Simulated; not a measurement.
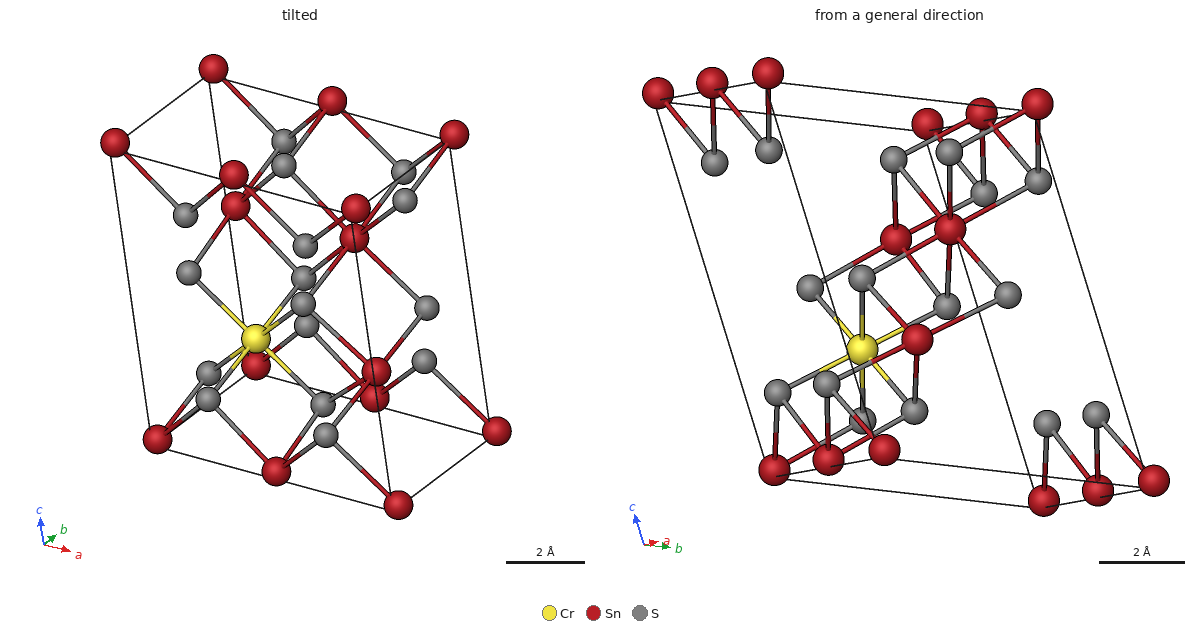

We look at a ball-and-stick model of the crystal slightly off an axis and from a general direction. Lines trace the edges of the supercell. The host is SnS2, in a cell of 18 sites, and the cell carries a charge of -1.

Where does the cell differ from the host, and how?

Answer. Chromium on a tin site (a substitutional impurity). It is bonded to six S in an octahedral arrangement at about 2.4 to 2.5 Å.

Calculation details: unnamed code, DFT PBE, scalar-relativistic, plane waves, PAW; wavefunction cutoff 420 eV, a 1×1×1 k-point grid, Gaussian smearing of 0.01 eV, collinear spins.

Does the defect carry a magnetic moment?

Answer. Yes, 3.0 μB in the cell.

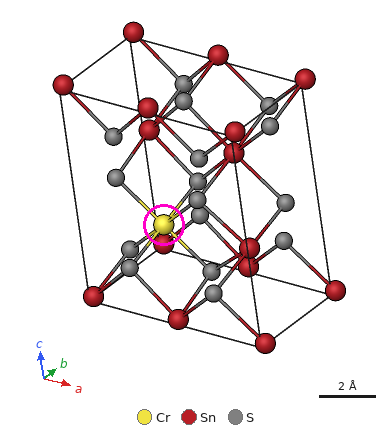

The same cell with a ring at the defect's site.

The atoms were relaxed in the host's cell with DFT PBE, scalar-relativistic, plane waves, PAW.

Timing: the PBE relaxation behind this (18 atoms in its input) took 13 s (wall time) on 4 threads of Intel Xeon at 2.5 GHz (Skylake/Cascade Lake), with a peak memory of 0.75 GiB. The machine was shared with other jobs. The program was a development build.
